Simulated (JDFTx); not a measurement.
## Energy of Cr along an even scaling of the cell

System: Cr (Im-3m, 1 atom in the cell).
Method: Kohn-Sham DFT of a periodic cell, PBE, PseudoDojo-SR-PBE-0.5-standard, spin-polarised (JDFTx 1.7.0 (patched build)).

The 7 runs differ only in the geometry, by an even scaling of the cell at fixed fractional positions. The structure derives from a Materials Project entry.

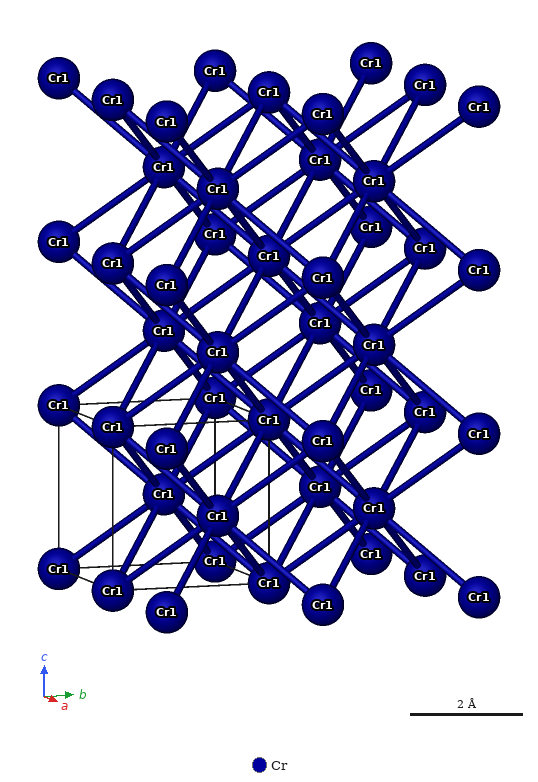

Figure 1. The structure of run 4 (ball-and-stick view of the cell 2 times as large as that of the calculation, set on its symmetry axes, repeated 2 × 2 × 3, seen slightly off an axis; atoms are numbered from 1 in the order of the input).

## Input of run 4
```
lattice \
   -2.8052033365     2.8052033365     2.8052033365 \
    2.8052033365    -2.8052033365     2.8052033365 \
    2.8052033365     2.8052033365    -2.8052033365
coords-type Lattice
ion Cr     0.0000000000     0.0000000000     0.0000000000 1

ion-species pseudo/Cr.upf
elec-cutoff 47
elec-ex-corr gga-PBE
kpoint-folding 12 12 12
elec-smearing Fermi 0.0018374661
elec-n-bands 14
spintype z-spin
initial-magnetic-moments Cr 3
elec-initial-magnetization 3 no
electronic-SCF nIterations 100 energyDiffThreshold 1e-09
electronic-minimize nIterations 30 energyDiffThreshold 1e-7
forces-output-coords Cartesian

dump-name run.$VAR
dump End Ecomponents EigStats BandEigs Kpoints Forces Stress
```

Command:
```bash
jdftx -c 1 -i Cr.in -o Cr.out
```

Run 3 differs from it as follows:
```diff
-   -2.8052033365     2.8052033365     2.8052033365 \
-    2.8052033365    -2.8052033365     2.8052033365 \
-    2.8052033365     2.8052033365    -2.8052033365
+   -2.7863759012     2.7863759012     2.7863759012 \
+    2.7863759012    -2.7863759012     2.7863759012 \
+    2.7863759012     2.7863759012    -2.7863759012
```

## Results, with one run withheld

```tsv
run	volume per atom (Å³)	free energy per atom, from the lowest run given (meV)	pressure (GPa)
1	12.299	0.00	−14.33
2	12.561	26.58	−18.25
3	12.823	?	?
4	13.084	97.17	−24.80
5	13.346	139.88	−27.56
6	13.608	186.81	−29.95
7	13.870	237.41	−32.08
```

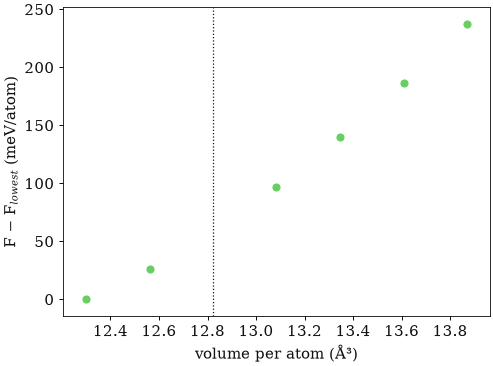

Figure 2. Free energy per atom of the runs given; the dotted line marks run 3.

What should run 3 give?

A cubic polynomial in V^(−2/3) (the Birch–Murnaghan form), fitted to the 6 runs given, misses them by at most 0.03 meV per atom. With x = V^(−2/3) − 0.17987 Å⁻², it reads F = 100.99 − 17076 x + 5.2528e+05 x² + 6.9372e+05 x³ (meV per atom). At run 3 it gives 59.26 meV per atom, and the run itself gives 59.20. The slope of the fit gives a pressure −dF/dV of −21.69 GPa there, and the run prints −21.74 GPa. The two needn't agree exactly: the fit is approximate, and the printed stress is taken on a finite basis. The fit has no minimum inside this range.

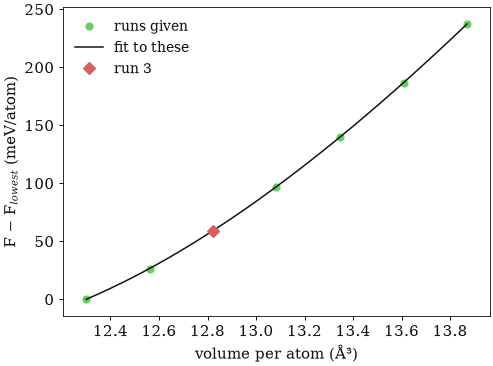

Figure 3. The fit and the withheld run.

## Some lines of the output (run 3)
```
[...]
elec-smearing Fermi 0.00183747
unit cell volume = 86.5325
     Etot =      -86.4109543973215466
        F =      -86.4111784192027557
	HOMO-LUMO gap: +0.001360
	Optical gap  : +0.012500 at state 131 ( [ +0.250000 +0.333333 -0.333333 ] spin -1 )
```

Time and hardware: 7 timed runs behind this (PBE equation of state) took 39 to 46 s of wall time each (median 41 s), on one thread of Intel Xeon Platinum 8488C (Sapphire Rapids). The hosts were shared, so the times are rough.
